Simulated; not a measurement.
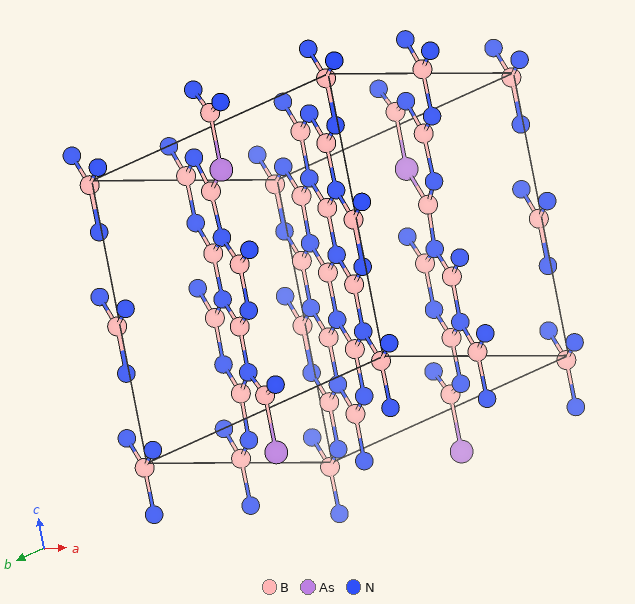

View from a general direction, drawn as a ball-and-stick model. Lines trace the edges of the simulation cell. Some atoms of the next cells are drawn as well. Cell: a = 7.964 Å, b = 7.964 Å, c = 8.684 Å, α = 105.79°, β = 105.79°, γ = 114.00°.

The solid is B$_{24}$AsN$_{23}$. Symmetry: Fmm2 (No. 42), face-centred orthorhombic lattice. Atoms per cell: 48 (24 B, 1 As, 23 N). Each As atom has three B in a trigonal planar arrangement at about 1.8 Å around it. Around each N lie three B in a distorted trigonal planar arrangement at about 1.4 to 1.5 Å. Numbers of contacts at bonding distance: B 3. The contacts within bonding distance build B12AsN11 and BN layers parallel to (1-10).

It goes back to a structure listed in the Materials Project, repeated into a supercell with a point defect put in. The atoms were relaxed in a fixed cell with DFT PBE+D3(BJ), scalar-relativistic, plane waves, PAW.

Time and hardware: the PBE+D3(BJ) relaxation behind this (48 atoms in its input) took 1.9 min of wall time on 4 threads of Arm Neoverse V1, with a peak memory of 1.2 GiB. The host was shared with other jobs. The program was a development build.
